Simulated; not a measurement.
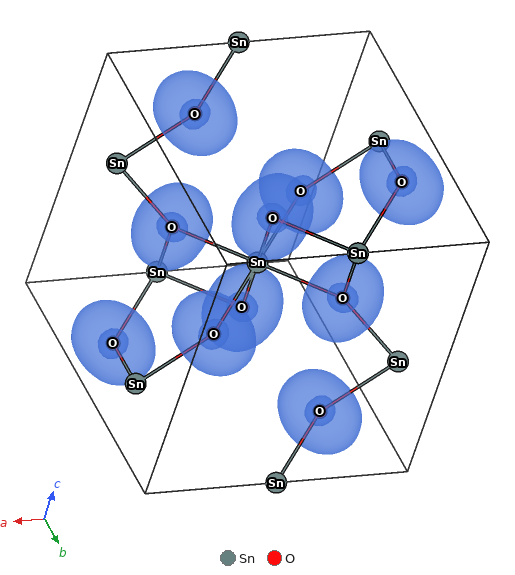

The picture shows: SnO₂. Isosurface of the ELF at 0.65 (blue), seen at an oblique angle. Only the valence region is drawn (cores and ρ < 0.01 e/Å³ removed). Sticks mark near contacts.

Space group P4₂/mnm; a cell that goes back to a database of computed crystals (as listed there, or changed since), not necessarily the ambient phase; computed pressure about −3 GPa in this cell.

Level of theory: DFT LDA, scalar-relativistic, plane waves, PAW.

Question: Identify the bonds, lone pairs and shells in this picture.

Answer: The surface consists of eight regions wrapped around O (the valence shell of each), counted in one cell of 12 atoms. Regions shared between cells count once.

Values along some short contacts:
Sn–O (2.06 Å): the ELF peaks at about 0.80 in the valence shell of O, 0.6 Å from its nucleus, and is about 0.25 at the midpoint; no localised pair shows between them.

Run time: the run behind this (12 atoms in its input) took 92 s (wall time) on 2 threads of Arm Neoverse V2, with a peak memory of 0.62 GiB. The host was shared with other jobs. The program was a development build.
